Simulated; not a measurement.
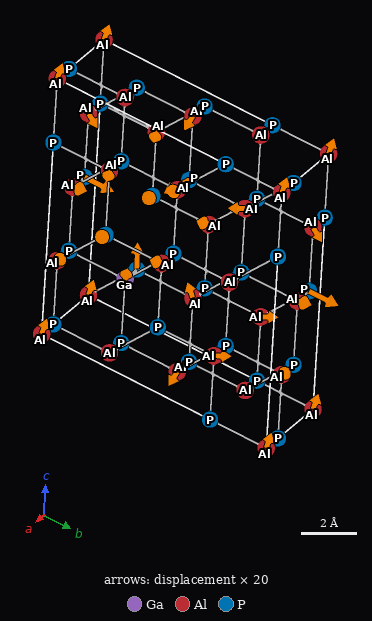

A relaxation of a defect cell of composition Al$_{14}$GaP$_{16}$. The starting structure is drawn; orange arrows show the displacements, 20 times their true length.

The picture is a ball-and-stick view of the cell of the calculation, seen slightly off an axis.

Case: Ga on a Al site beside a Al vacancy, charge +0, atoms relaxed.

The calculation used an electronic-structure code, DFT PBEsol, scalar-relativistic, plane waves, PAW. Set-up: plane-wave cutoff 420 eV; k-point mesh 2 × 2 × 2; occupations gaussian; smearing width 0.02 eV; mesh shifted by (0.5, 0.5, 0.5); collinear spin; atoms relaxed in a fixed cell; force threshold 0.02 eV/Å; at most 60 steps.

> Describe the change and its energy.

The largest moves, 0.065 Å, are those of P atoms. Largest moves by element: P 0.065 Å, Al 0.040 Å, Ga 0.031 Å. The lattice vectors keep their values. Some distances before and after: Al–P 2.369 → 2.392 Å, Ga–P 2.369 → 2.387 Å, Ga–P 2.369 → 2.352 Å, Al–P 2.369 → 2.361 Å. The energy falls by 43.3 meV per cell of the calculation in 2 geometry steps. The largest force component goes from 0.16 to 0.011 eV/Å.

Run time: a run of the PBEsol relaxation behind this (31 atoms in its input) took 57 s (wall time) on 4 threads of Intel Xeon Platinum 8259CL (Skylake/Cascade Lake), with a peak memory of 1.7 GiB. The host was shared, and the program was a development build.
